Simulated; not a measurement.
Structure data:

```
CELL_PARAMETERS angstrom
3.17254 0.00000 0.00000
-1.58627 2.74750 0.00000
0.00000 0.00000 4.44285
ATOMIC_POSITIONS crystal
Nb 0.66667 0.33333 0.74485
Nb 0.33333 0.66667 0.25515
N 0.00000 0.00000 0.00000
```

Q: Say what kind of structure these coordinates give.

A: The formula is Nb₂N. Space group P-3m1 (No. 164), lattice primitive hexagonal. In the cell are 2 Nb, 1 N, which makes 1 formula unit. Each Nb is bonded to six Nb and three N (2.84 to 2.91 Å to Nb, 2.15 Å to N). N is coordinated by six Nb in a distorted octahedral arrangement at 2.15 Å. Some metal-metal contacts may not be counted. The bonds build a three-dimensional framework.

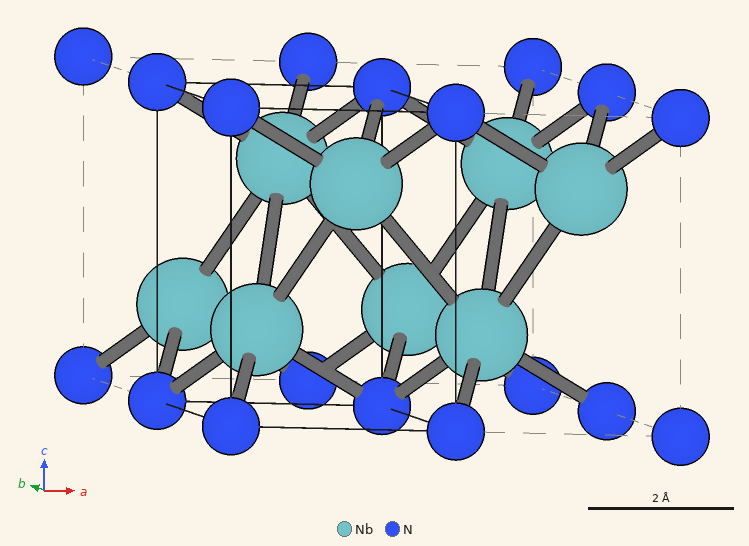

We look at a ball-and-stick model of the crystal slightly off an axis. The structure is repeated 2×2×1 times; solid lines mark one conventional unit cell. Colours: niobium teal, nitrogen blue.

The initial geometry was a structure listed in the Materials Project. The cell was then strained or its atoms displaced on purpose. An electronic-structure calculation with the program was run on it.

At this level of theory the cell isn't at rest (compressed, at 10 GPa and forces up to 1.5 eV/Å), so its distances can differ from those at equilibrium, the more so the softer the solid.

Timing: the PBEsol single point behind this (3 atoms in its input) took 6.5 s of wall time on one thread (processor not recorded). The program was a development build.
